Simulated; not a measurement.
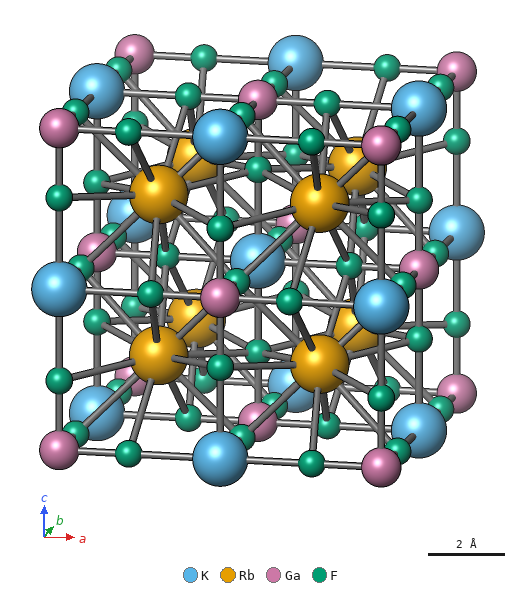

This is a crystal of KRb2GaF6 (set up in Fm-3m). A ball-and-stick model of the conventional cell (4 times the calculation's cell), seen slightly off an axis. Lengths and directions refer to the drawn axes.

The calculation used an electronic-structure code, DFT r2SCAN, scalar-relativistic, plane waves, PAW. Set-up: plane-wave cutoff 500 eV; k-point mesh 6 × 6 × 6; occupations gaussian; smearing width 0.02 eV; no spin polarisation.

Change: The volume is changed by +3.0 %. The atoms are relaxed in that cell.

What does the calculation give for the changed structure?

The energy rises by 2.0 meV per atom. Pressure: 0.0 GPa before, −1.2 GPa after. The volume changes by +3.0 %, with a = b = c 8.790 → 8.877 Å (+1.0 %). The largest moves relative to the cell, 0.012 Å, are those of F atoms. Rb and Ga and K stay in place. Some distances before and after: F–K 2.499 → 2.536 Å, F–Rb 3.122 → 3.155 Å, F–Ga 1.896 → 1.902 Å. The space group stays Fm-3m (No. 225).

Wall time of the runs with 10 atoms in the input: r2SCAN relaxation, 99 s; r2SCAN single point, 3.2 min. They ran on 2 threads of AMD EPYC (Zen 3). The times give a sense of scale, and aren't a controlled comparison. The hosts were shared with other jobs. The program was a development build.
